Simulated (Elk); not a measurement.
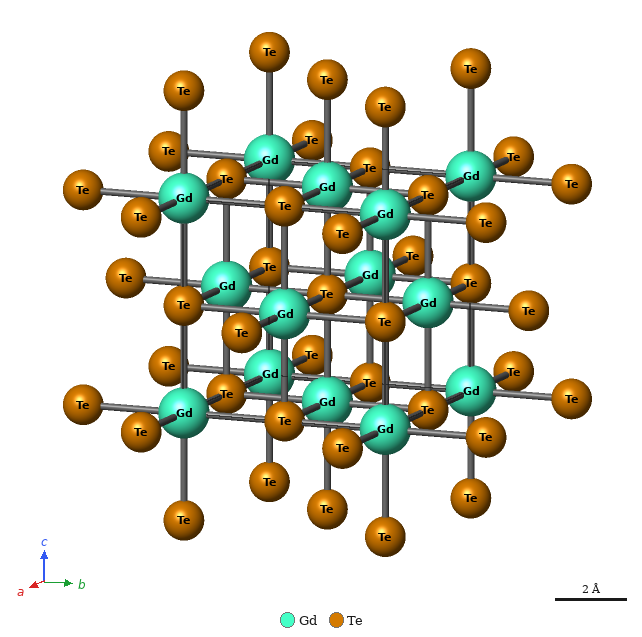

The figure gives a ball-and-stick picture of the atoms, viewed slightly off an axis. The conventional unit cell is drawn as a box. Some neighbours outside the box are added.

Describe the crystal.

- The structure is one of GdTe.
- The structure has Fm-3m (No. 225) symmetry and a face-centred cubic lattice.
- Among the common structure types it is rock salt (NaCl type).
- Counting shared atoms by their share gives 4 Gd, 4 Te, or 8 atoms.
- Each Gd has six Te in an octahedral arrangement at about 3.1 Å. Te is linked to six Gd in an octahedral arrangement at about 3.1 Å.
- The bonds build a three-dimensional framework.

The model was built from a structure listed in the Materials Project. Earlier steps of the study may have refined or changed the cell and positions. It was the input of a calculation with Elk.

Timing: the Elk run behind this (4 atoms in its input) took 2.5 min of wall time on 2 threads of Arm Neoverse V2. Launch command: `OMP_NUM_THREADS=2 elk`. The host was shared with other jobs.
